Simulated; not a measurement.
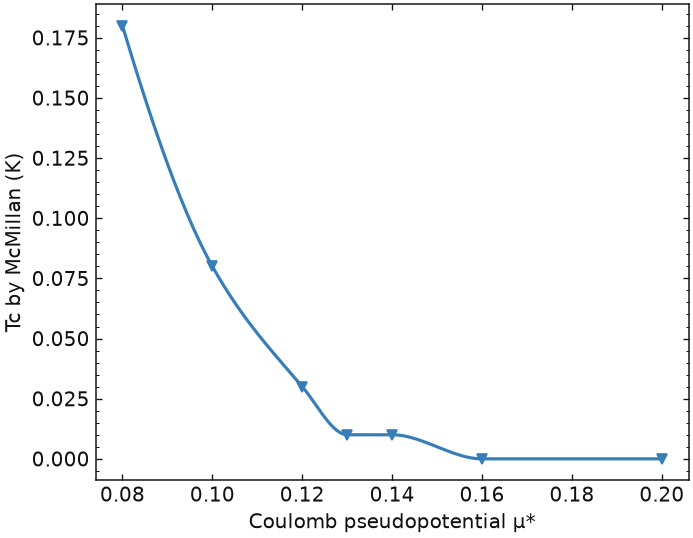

Plotted: Tc by McMillan against Coulomb pseudopotential μ*.

How it was computed, with an electronic-structure code: plane-wave density functional theory, PAW datasets, Methfessel-Paxton smearing 0.2 eV: electron-phonon coupling from a displaced supercell and closed forms of the transition temperature against the Coulomb pseudopotential; spin fluctuations left out. Level: PBEsol, no spin polarisation.

> For which of these solids was it computed?
A. W, Im-3m (No. 229), 15.7 Å³/atom
B. Ti, P6_3/mmc (No. 194), 16.7 Å³/atom
C. TePtSe, P3m1 (No. 156), 21.9 Å³/atom

C, TePtSe: Tc by McMillan from 0.00 K to 0.18 K. The others give: Ti, Tc by McMillan from 0.13 K to 2.77 K; W, Tc by McMillan from 0.00 K to 0.30 K.

For TePtSe, limits of the calculation: no spin-orbit coupling, which matters for these elements; not converged in the fine mesh; small supercell, couplings not converged in it.

For Ti, limits of the calculation: not converged in the fine mesh; small supercell, couplings not converged in it.

For W, limits of the calculation: no spin-orbit coupling, which matters for these elements; not converged in the fine mesh; small supercell, couplings not converged in it.

Time and hardware: 3 timed runs behind this (PBEsol phonon) needed 2.3 to 5.7 min of wall time each, on 8 threads of Arm Neoverse V2 or Intel Xeon Platinum 8488C (Sapphire Rapids). Launch command: `dft run input.yaml --threads 8 --pin off --max-ram 15360MiB --backend cpu --events-out ev --progress --plain --runs-dir out`. The hosts were shared with other jobs. The program was a development build.
